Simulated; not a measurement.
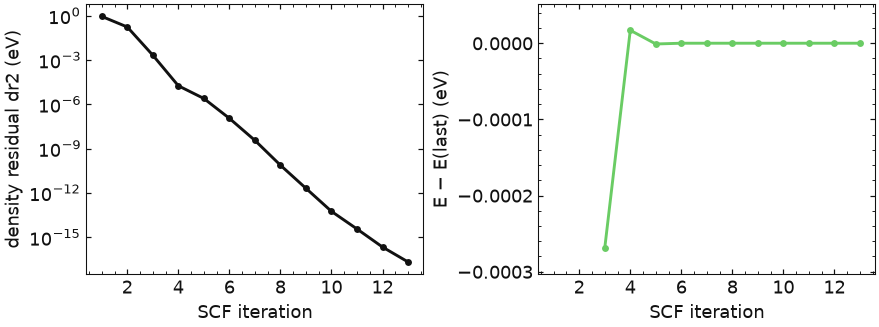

The plot shows the SCF iterations of a calculation: density residual dr2, Harris–Foulkes energy less its last value. The starting density is a sum of atomic densities corrected by a trained network. The first two energies lie far off the scale and aren't drawn.

W3O (8 atoms in the cell), run with an electronic-structure code.

```
crystal:
  lattice:
    - [4.831349681, 0.0, 0.0]
    - [0.0, 4.831349681, 0.0]
    - [0.0, 0.0, 4.831349681]
  atoms:
    - { symbol: W, position: [0.5, 0.75, 0.0] }
    - { symbol: W, position: [0.0, 0.5, 0.75] }
    - { symbol: W, position: [0.25, 0.0, 0.5] }
    - { symbol: W, position: [0.5, 0.25, 0.0] }
    - { symbol: W, position: [0.0, 0.5, 0.25] }
    - { symbol: W, position: [0.75, 0.0, 0.5] }
    - { symbol: O, position: [0.5496755598, 0.5, 0.5] }
    - { symbol: O, position: [0.0, 0.0, 0.0] }
basis:
  ecutwfc: 420
kpoints:
  mp_grid: { grid: [8, 8, 8] }
hamiltonian:
  xc: pbesol
scf:
  occupations: { method: gaussian, width: 0.15 }
  convergence: { dr2_threshold: 1.0e-16 }
  max_iter: 50
output:
  forces: true
  eigenvalues: true
  stress: true
```

Command:
```bash
dft run input.yaml --threads 2 --pin off --max-ram 5120MiB --backend cpu --events-out ev --progress --plain --runs-dir out
```

How did this run end?

Answer. The run converged; it took 13 iterations. The residual falls at every step.

What is the residual at the start and at the end?

Answer. It starts near 0.9 and ends near 2 × 10⁻¹⁷ eV.

Is anything amiss with this input?

Answer. The input holds an odd setting (a threshold meant to be out of reach), but it does no harm here: the energy lies within 1 meV per atom of a run with usual settings.

Of two timed runs behind this (inputs of 8 atoms), the shorter took 59 s of wall time and the longer 86 s, on 2 threads of Intel Xeon at 2.5 GHz (Skylake/Cascade Lake). Of these: PBEsol single point, 59 s. The hosts were shared with other jobs. The program was a development build.
